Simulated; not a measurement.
The calculation's input:

```
crystal:
  lattice:
    - [0.0, 2.8304, 2.8304]
    - [2.8304, 0.0, 2.8304]
    - [2.8304, 2.8304, 0.0]
  atoms:
    - { symbol: As, position: [0.75, 0.75, 0.75] }
    - { symbol: Al, position: [0.0, 0.0, 0.0] }
hamiltonian:
  xc: pbe
  pseudopotentials: { kind: paw }
kpoints:
  mp_grid: { grid: [8, 8, 8] }
scf:
  occupations: { method: gaussian, width: 0.019 }
output:
  forces: true
  stress: true
  eigenvalues: true
  write_density: true
  write_potential: true
  elf: true
  volumetric_format: npy
```

Run with:

```sh
dft run input.yaml --threads 2 --pin off --max-ram 5632MiB --backend cpu --events-out ev --progress --plain --runs-dir out
```

Below, planes, directions and counts refer to the conventional cell (a = 5.66 Å, b = 5.66 Å, c = 5.66 Å, α = 90.00°, β = 90.00°, γ = 90.00°).

Space group F-43m; computed pressure about 3 GPa in this cell.

Theory: Kohn-Sham DFT of a periodic cell, PBE, built-in PAW.

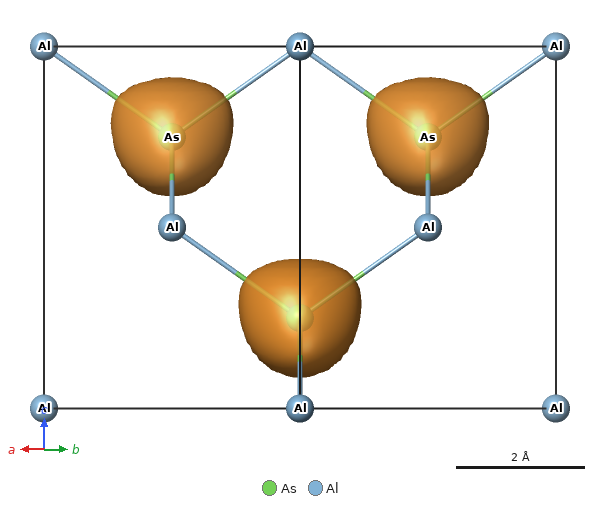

AlAs. Isosurface of the valence charge density (pseudo) at 0.6 e/Å³ (orange), seen along [110]. Sticks mark near contacts.

In a PAW calculation such maps are meaningful between the atoms, not at the nuclei.

### Which contacts does the surface bridge?

At this value the density breaks into separate islands; it holds about 65 % of the electrons treated as valence. It bridges none of the near contacts. It is pinched off along the shortest Al–As (2.45 Å) contacts. On the grid the lowest density along these lines, outside the cores, is 0.36 e/Å³ (Al–As, 2.45 Å).

The PBE single point behind this (2 atoms in its input) took 4.4 s (wall time) on 2 threads of Intel Xeon at 2.5 GHz (Skylake/Cascade Lake), with a peak memory of 0.33 GiB. The host was shared with other jobs. The program was a development build.
